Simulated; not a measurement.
**Geometry relaxation of Mg8HO8 (part 2 of 2)**

The same run, continued: Mg8HO8 (defect cell, 17 atoms in the cell); DFT PBE, scalar-relativistic, plane waves, PAW, PAW set soft_1, spin-polarised; cutoff 420 eV, 2×2×2 k-mesh, Fermi–Dirac smearing of 0.05 eV, collinear spins. The structure derives from an entry of the Crystallography Open Database. It belongs to a series of runs on one base structure; here: start relaxed.

Geometry of the input (Å; fractional positions):
```
0.0000  3.8650  3.8650
3.8650  0.0000  3.8650
3.8650  3.8650  0.0000
Mg 0.0000  0.0000  0.0000
O  0.2500  0.2500  0.2500
Mg 0.0000  -0.0000  0.5000
O  0.2500  0.2500  0.7500
Mg 0.0000  0.5000  -0.0000
O  0.2500  0.7500  0.2500
Mg 0.0000  0.5000  0.5000
O  0.2500  0.7500  0.7500
Mg 0.5000  0.0000  -0.0000
O  0.7500  0.2500  0.2500
Mg 0.5000  -0.0000  0.5000
O  0.7500  0.2500  0.7500
Mg 0.5000  0.5000  -0.0000
O  0.7500  0.7500  0.2500
Mg 0.5000  0.5000  0.5000
O  0.7500  0.7500  0.7500
H  0.3698  0.8792  0.3817
```

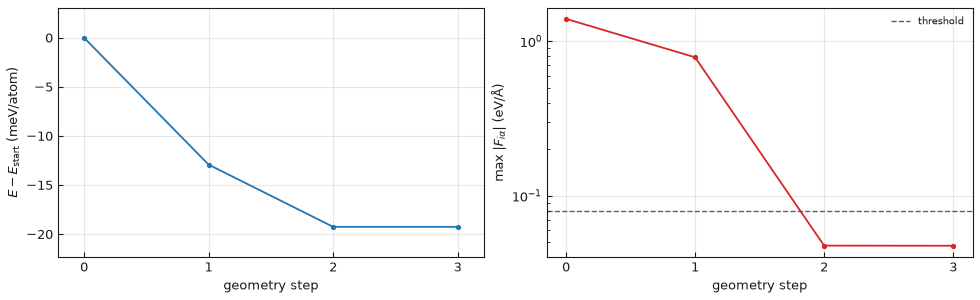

*Progress of the relaxation, step by step (the first geometry is step 0 here and step 1 in the log).*

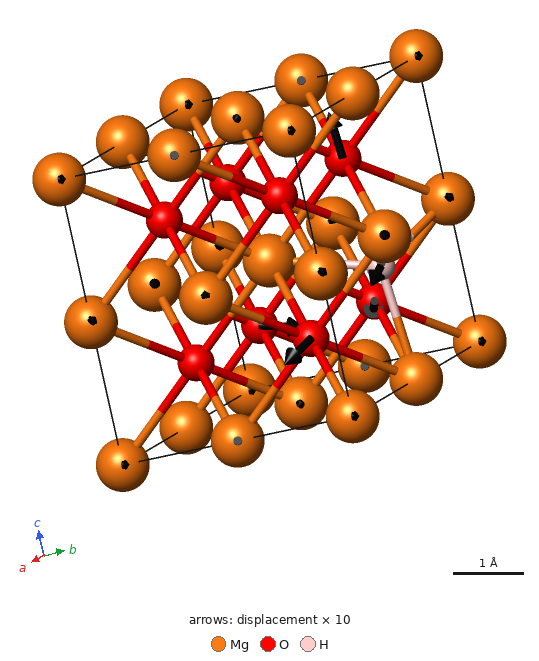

*The starting structure with the displacements as black arrows, magnified 10 times (ball-and-stick view of the cell of the calculation, seen slightly off an axis).*

The atom that moves furthest is O8 (0.070 Å). By element the largest moves are O 0.070 Å, H 0.035 Å, Mg 0.012 Å. The cell doesn't change. Distances before and after: Mg11–O14 1.932 → 1.978 Å, Mg1–O14 1.932 → 1.900 Å, Mg11–H17 1.649 → 1.681 Å, Mg9–H17 1.704 → 1.686 Å. Among the angles that change: Mg3–O2–Mg13 180.0° → 176.7°, O2–Mg13–O6 90.0° → 87.3°, Mg5–O2–Mg7 90.0° → 92.7°. The energy falls by 19.3 meV per atom in 3 geometry steps. The largest force component goes from 1.4 to 0.048 eV/Å. (Atoms are counted from 1 in the order of the input.)

```
SCF converged after 4 iterations
Magnetization: 0.7500 μB (64.8750 up, 64.1250 down)
Absolute magnetization: 0.7875 μB (∫|ρ↑−ρ↓|, with the PAW one-centre terms)
Spin contamination: 0.0018 ħ² per cell (⟨S²⟩ above its minimum at these occupations)
Per-site moments (μB) at R_I (Å): [(0.0012053540936264803, 0.7834570261120333), (0.0772629834368719, 0.7175784743748608), (0.001586606446497268, 0.6933557524137811), (-0.0005000499947126524, 0.7942695387050218), (0.001224918883786723, 0.7835339553602121), (0.07631492199681915, 0.7195334251272093), (0.0012004325524509125, 0.7835282970805562), (0.07752785117679602, 0.717005801900688), (0.001563793530795004, 0.6953064299605326), (-0.0004956351083028075, 0.7942077038578551), (0.0015877435878397523, 0.6932725056562689), (-0.0005002268068006815, 0.7942887630909605), (0.0012240451990143245, 0.7835305922725212), (0.07635853460251603, 0.7194471084384806), (0.0015678339708317664, 0.6949033497196231), (-0.0004965915456585253, 0.7942290571966097), (0.3235788392183799, 0.6932725056562689)]
Free energy (F): -19955.841155 eV
Harris-Foulkes:  -19955.841155 eV  (|F-HF|=1.46e-11)
Internal energy: -19955.829194 eV  (E = F + TS)
E sigma→0 (E₀):  -19955.835174 eV
Entropy (-TS):   -0.011961 eV (-0.704 meV/atom)
Fermi energy:    16.086405 eV
--- Per-component energies (eV) ---
  E_band       = -1849.541598
  E_kinetic    = 2042.007417
  E_local      = -12158.197998  (includes V_loc(G=0)·N_el)
  E_nonlocal   = 1982.796115
  E_hartree    = 4011.081683
  E_xc         = -837.819388
  E_vxc        = -1075.472761  (∫ρ·V_xc dr)
  E_paw        = -3700.168289  (= ΣΔE_a)
  E_vpaw       = -662.839944  (= ΣTr[D̂ρ^β])
  E_aug_tail   = 0.002026  (compensation charges beyond the density's cutoff)
  E_ewald      = -11295.530760
  E_smearing   = -0.011961  (= −TS)
  E_closure    = -0.000000  (closes the sum)
  Σ components = -19955.841155   (vs F -19955.841155, Δ=0.00e0)
--- Forces (eV/Å), atoms counted from 1 ---
  atom   1  Mg     0.01216418    -0.00430849     0.00447972
  atom   2  O     -0.02240217     0.02489560    -0.02481531
  atom   3  Mg     0.04459894    -0.03536763    -0.03772800
  atom   4  O      0.01449019    -0.00761435    -0.00839032
  atom   5  Mg    -0.00437472    -0.00818884    -0.00975876
  atom   6  O      0.02290982     0.01918555     0.01810023
  atom   7  Mg     0.01067901     0.00460088    -0.00440750
  atom   8  O     -0.02385659    -0.02518434     0.02523929
  atom   9  Mg    -0.04006207    -0.04732342     0.04761254
  atom  10  O     -0.01088136    -0.01390711     0.01416536
  atom  11  Mg     0.04442993     0.03784309     0.03548989
  atom  12  O      0.01417271     0.00835982     0.00755616
  atom  13  Mg    -0.00427884     0.00985852     0.00826534
  atom  14  O      0.02317082    -0.01830145    -0.01936360
  atom  15  Mg    -0.03638010     0.04629013    -0.04600730
  atom  16  O     -0.00985782     0.01395139    -0.01366477
  atom  17  H     -0.03451966    -0.00478922     0.00322665
  max |Σ_I F_I| component: 2.27e-6 eV/Å
--- Relaxed structure (4 steps of the walk, 4 accepted, 0 SCFs on fresh bases) ---
  F+E_penalty+E_count = -19955.84115491 eV   max|allowed force component| = 4.761e-2 eV/Å
  atoms:
    - { symbol: Mg, position: [-0.0009425133060257685, 0.0023423203917287395, -0.0004348671113045276] }
    - { symbol: O, position: [0.24463699332431493, 0.2655330247388851, 0.24521481733469386] }
    - { symbol: Mg, position: [-0.002572389079305716, 0.0009645355355346261, 0.501057143370869] }
    - { symbol: O, position: [0.25020327747986276, 0.250044660757241, 0.7501741495117287] }
    - { symbol: Mg, position: [-0.0009498221518046135, 0.49947410234699785, -0.0004262802495362261] }
    - { symbol: O, position: [0.24472499315633767, 0.7451678922716961, 0.24528860323234403] }
    - { symbol: Mg, position: [-0.0009504307607174634, 0.49945775703627215, 0.5024653727823118] }
    - { symbol: O, position: [0.24462169160892727, 0.7450789907075488, 0.7656996154604325] }
    - { symbol: Mg, position: [0.5003611250895208, 0.000760638024728616, -0.0014616336235492577] }
    - { symbol: O, position: [0.7496133919722112, 0.25008147348040216, 0.250713175855352] }
    - { symbol: Mg, position: [0.5005774520607924, 0.0009700991294350758, 0.5010626371791334] }
    - { symbol: O, position: [0.7495997535250072, 0.25004529834463485, 0.7501745634546921] }
    - { symbol: Mg, position: [0.501920907899616, 0.4994753285627217, -0.0004252103214437142] }
    - { symbol: O, position: [0.7648544043503989, 0.7451631488276702, 0.2452839919662282] }
    - { symbol: Mg, position: [0.5004159778195265, 0.4982810872154722, 0.5009081408507758] }
    - { symbol: O, position: [0.749601648322056, 0.7506187364525525, 0.7501991698071192] }
    - { symbol: H, position: [0.3740545386892808, 0.8757484061764773, 0.376225410500152] }
```

## Trajectory as extended XYZ (Å, eV, eV/Å), 4 frames, from step=1 to step=4
```
17
Lattice="0.0000 3.8650 3.8650 3.8650 0.0000 3.8650 3.8650 3.8650 0.0000" Properties=species:S:1:pos:R:3:forces:R:3 step=1 energy=-19955.51381
Mg    0.0000    0.0000    0.0000   -0.0208   0.0512  -0.0502
O     1.9325    1.9325    1.9325    1.3291  -1.3660   1.3647
Mg    1.9325    1.9325    0.0000    0.5355  -0.6064  -0.5914
O     3.8650    3.8650    1.9325   -0.0019  -0.0004   0.0000
Mg    1.9325    0.0000    1.9325    0.0467   0.0245   0.0178
O     3.8650    1.9325    3.8650   -1.2474  -1.2265  -1.2204
Mg    3.8650    1.9325    1.9325   -0.0283  -0.0510   0.0520
O     5.7975    3.8650    3.8650    1.3654   1.3950  -1.3964
Mg    0.0000    1.9325    1.9325   -0.4000  -0.3554   0.3533
O     1.9325    3.8650    3.8650   -0.0003   0.0012  -0.0012
Mg    1.9325    3.8650    1.9325    0.5462   0.5999   0.6151
O     3.8650    5.7975    3.8650   -0.0019   0.0000   0.0004
Mg    1.9325    1.9325    3.8650    0.0479  -0.0180  -0.0247
O     3.8650    3.8650    5.7975   -1.2538   1.2255   1.2316
Mg    3.8650    3.8650    3.8650   -0.4494   0.3878  -0.3900
O     5.7975    5.7975    5.7975   -0.0006  -0.0013   0.0013
H     4.8735    2.9045    4.8273   -0.4663  -0.0602   0.0382
17
Lattice="0.0000 3.8650 3.8650 3.8650 0.0000 3.8650 3.8650 3.8650 0.0000" Properties=species:S:1:pos:R:3:forces:R:3 step=2 energy=-19955.73344
Mg    0.0040   -0.0026    0.0027   -0.0505   0.0446  -0.0448
O     1.9500    1.9154    1.9496    0.7655  -0.7723   0.7721
Mg    1.9351    1.9299   -0.0026    0.3421  -0.3453  -0.3444
O     3.8656    3.8655    1.9328   -0.0118   0.0056   0.0068
Mg    1.9305   -0.0031    1.9291    0.0425   0.0464   0.0476
O     3.8493    1.9163    3.8487   -0.7175  -0.7134  -0.7120
Mg    3.8689    1.9353    1.9297   -0.0500  -0.0454   0.0453
O     5.8152    3.8823    3.8477    0.7823   0.7874  -0.7876
Mg   -0.0010    1.9314    1.9336   -0.2378  -0.2364   0.2363
O     1.9336    3.8652    3.8648    0.0055   0.0098  -0.0100
Mg    1.9351    3.8676    1.9352    0.3468   0.3491   0.3500
O     3.8656    5.7973    3.8645   -0.0116  -0.0069  -0.0057
Mg    1.9305    1.9359    3.8681    0.0424  -0.0478  -0.0466
O     3.8492    3.8814    5.8138   -0.7201   0.7143   0.7158
Mg    3.8636    3.8664    3.8636   -0.2591   0.2568  -0.2568
O     5.7986    5.7975    5.7976    0.0046  -0.0103   0.0101
H     4.8596    2.9027    4.8285   -0.2743  -0.0365   0.0241
17
Lattice="0.0000 3.8650 3.8650 3.8650 0.0000 3.8650 3.8650 3.8650 0.0000" Properties=species:S:1:pos:R:3:forces:R:3 step=3 energy=-19955.84115
Mg    0.0074   -0.0053    0.0054    0.0120  -0.0044   0.0046
O     1.9740    1.8933    1.9718   -0.0224   0.0249  -0.0248
Mg    1.9403    1.9266   -0.0062    0.0447  -0.0353  -0.0377
O     3.8658    3.8665    1.9335    0.0145  -0.0076  -0.0084
Mg    1.9288   -0.0053    1.9268   -0.0045  -0.0081  -0.0096
O     3.8281    1.8939    3.8259    0.0230   0.0192   0.0181
Mg    3.8724    1.9384    1.9267    0.0106   0.0047  -0.0045
O     5.8392    3.9049    3.8252   -0.0238  -0.0252   0.0252
Mg   -0.0027    1.9282    1.9368   -0.0400  -0.0474   0.0477
O     1.9356    3.8663    3.8638   -0.0109  -0.0139   0.0142
Mg    1.9404    3.8713    1.9385    0.0446   0.0378   0.0354
O     3.8659    5.7966    3.8636    0.0142   0.0084   0.0076
Mg    1.9288    1.9383    3.8704   -0.0044   0.0097   0.0082
O     3.8281    3.9042    5.8362    0.0232  -0.0183  -0.0194
Mg    3.8619    3.8701    3.8600   -0.0362   0.0464  -0.0461
O     5.8007    5.7967    5.7984   -0.0099   0.0140  -0.0137
H     4.8389    2.8998    4.8305   -0.0348  -0.0048   0.0033
17
Lattice="0.0000 3.8650 3.8650 3.8650 0.0000 3.8650 3.8650 3.8650 0.0000" Properties=species:S:1:pos:R:3:forces:R:3 step=4 energy=-19955.84115
Mg    0.0074   -0.0053    0.0054    0.0122  -0.0043   0.0045
O     1.9740    1.8933    1.9718   -0.0224   0.0249  -0.0248
Mg    1.9403    1.9266   -0.0062    0.0446  -0.0354  -0.0377
O     3.8658    3.8665    1.9335    0.0145  -0.0076  -0.0084
Mg    1.9288   -0.0053    1.9268   -0.0044  -0.0082  -0.0098
O     3.8281    1.8939    3.8259    0.0229   0.0192   0.0181
Mg    3.8724    1.9384    1.9267    0.0107   0.0046  -0.0044
O     5.8392    3.9049    3.8252   -0.0239  -0.0252   0.0252
Mg   -0.0027    1.9282    1.9368   -0.0401  -0.0473   0.0476
O     1.9356    3.8663    3.8638   -0.0109  -0.0139   0.0142
Mg    1.9404    3.8713    1.9385    0.0444   0.0378   0.0355
O     3.8659    5.7966    3.8636    0.0142   0.0084   0.0076
Mg    1.9288    1.9383    3.8704   -0.0043   0.0099   0.0083
O     3.8281    3.9042    5.8362    0.0232  -0.0183  -0.0194
Mg    3.8619    3.8701    3.8600   -0.0364   0.0463  -0.0460
O     5.8007    5.7967    5.7984   -0.0099   0.0140  -0.0137
H     4.8389    2.8998    4.8305   -0.0345  -0.0048   0.0032
```

## Summary

- outcome: converged
- electrons treated: 129
- free energy: −19955.8412 eV
- Fermi energy: 16.086 eV
- net moment of the cell: 0.75 μB
- integrated absolute moment: 0.79 μB
- final volume: 115.47 Å³
- largest force (length of the vector) at the end: 0.078 eV/Å
- hardware: 1 thread of Arm Neoverse V1, 24 GiB of memory available, shared host
- wall time: 28 s
- peak memory: 0.44 GiB

## Notes

The input asks for low accuracy. The k-point mesh may be coarse for a cell of this size, so the results may not be converged.
